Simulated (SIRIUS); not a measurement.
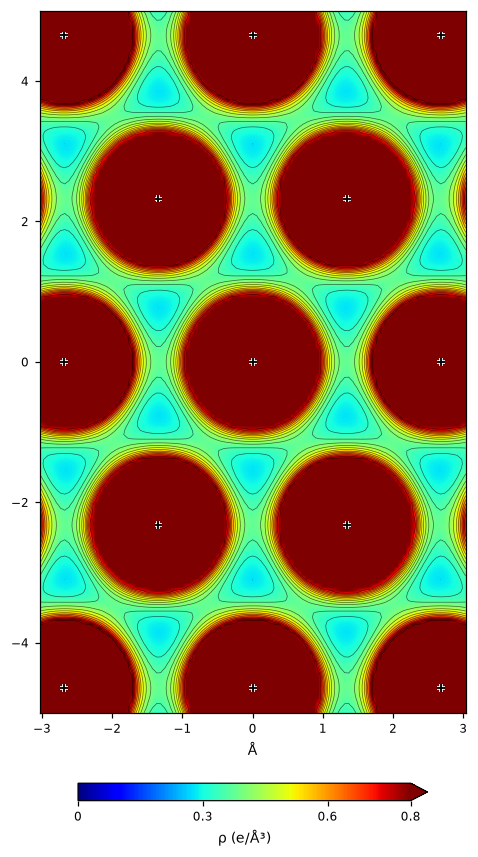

The electron density on a plane through atoms (crosses mark nuclei in the plane).

The calculation used Kohn-Sham DFT of a periodic cell, PBE, spin-orbit coupling, all-electron FP-LAPW (SIRIUS).

Candidates:
A. TiPd, a = 3.18 Å, b = 3.18 Å, c = 3.18 Å, α = 90.00°, β = 90.00°, γ = 90.00°. Space group Pm-3m.
B. Rh, a = 3.80 Å, b = 3.80 Å, c = 3.80 Å, α = 90.00°, β = 90.00°, γ = 90.00°. Space group Fm-3m.

Question: Which candidate gave the map?

Answer: Candidate B: Rh on the (111) plane of the conventional cell, which holds Rh. Rh–Rh (2.68 Å): the density is about 0.38 e/Å³ at the midpoint.

Time and hardware: of two timed runs behind this (PBE band structure with spin-orbit coupling), the shorter took 48 s of wall time and the longer 2.7 min, on one thread of Arm Neoverse V1. The hosts were shared with other jobs.
